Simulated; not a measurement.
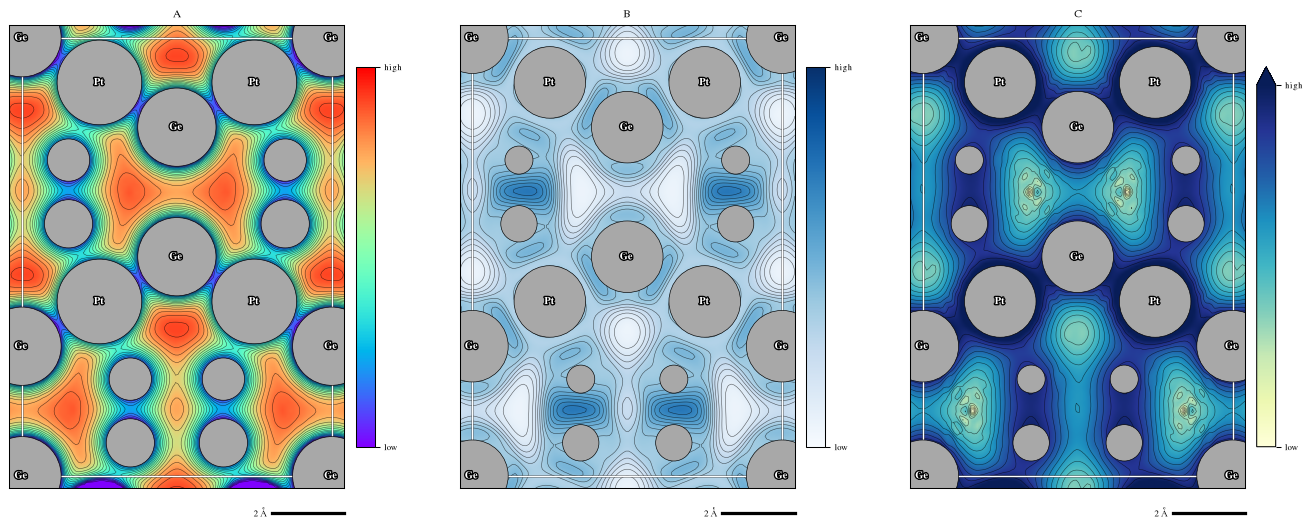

LaGe12Pt4: 3 fields on the (101) plane of the conventional cell, with unlabelled colour scales. Grey discs cover the atomic cores.

Space group Im-3; a structure from a database of computed crystals, not necessarily the ambient phase; computed without spin polarisation.

Level of theory: DFT LDA, scalar-relativistic, plane waves, PAW.

> Match the panels to the quantities (electron localisation function, electrostatic potential energy of an electron and valence pseudo-density).

Panel A: electrostatic potential energy of an electron (low next to the atoms, rising into the space between them). Panel B: electron localisation function. Panel C: valence pseudo-density. From the grid: Ge–Pt (2.47 Å): ρ at the midpoint is about 0.56 e/Å³; the ELF is about 0.40 at the midpoint.

Run time: the LDA single point behind this (17 atoms in its input) took 2.3 min of wall time on 4 threads of Intel Xeon at 2.5 GHz (Skylake/Cascade Lake), with a peak memory of 2.6 GiB. The host was shared, and the program was a development build.
